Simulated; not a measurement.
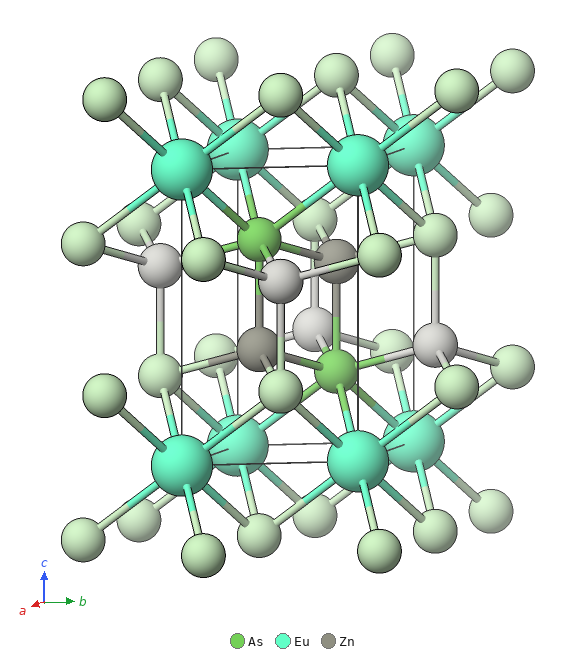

The figure gives a ball-and-stick picture of the atoms, viewed slightly off an axis. The wireframe shows the conventional unit cell. Atoms outside the box are added where they are bonded to one inside, in fainter colours.

EuZn$_{2}$As$_{2}$, CaAl₂Si₂ type, space group P-3m1 (No. 164), a = 4.252 Å, b = 4.252 Å, c = 7.043 Å, α = 90.00°, β = 90.00°, γ = 120.00°. Its origin is a structure listed in the Materials Project. Earlier steps of the study, as a rule a relaxation of our own, may have changed the cell and positions, so they can lie some per cent off the listed ones. It went into a calculation with the program.

This one geometry was computed with an electronic-structure code (DFT, plane waves, PAW) at four levels of theory: PBE with spin-orbit coupling, r2SCAN, LDA and PBEsol.

Which level gives the highest pressure at this volume, and what does that say about its equilibrium volume?

Answer. Highest: PBE with spin-orbit coupling (-0.1 GPa), which points to the largest equilibrium volume. Lowest, with the smallest volume: LDA (-5.7 GPa). Levels within 0.5 GPa of each other can't be told apart.

How does the band gap change with the level of theory?

Answer. All levels give a metal.

Collect the results in a table.

Answer.
| level | cutoff (eV) | k-mesh of the run's cell | gap (eV) | pressure (GPa) | absolute moment (μB/atom) |
| --- | --- | --- | --- | --- | --- |
| PBE with spin-orbit coupling | 420 | 8×8×4 | metal | -0.1 | 1.41 |
| r2SCAN | 500 | 8×8×4 | metal | -1.3 | 1.43 |
| LDA | 420 | 8×8×4 | metal | -5.7 | 1.42 |
| PBEsol | 420 | 8×8×4 | metal | -3.5 | 1.42 |

Gaps are taken on the k-mesh, the band path or extra points of each run.

Wall time of the runs with 5 atoms in the input: LDA single point, 7.1 s; PBEsol single point, 7.7 s; r2SCAN single point, 30 s; PBE single point with spin-orbit coupling, 79 s. They ran on 4 threads of Arm Neoverse V2. Launch command: `dft run input.yaml --threads 4 --pin off --max-ram 7168MiB --backend cpu --events-out ev --progress --plain --runs-dir out`. Each time covers all that its run computed. The hosts were shared, so the times are rough. The program was a development build.
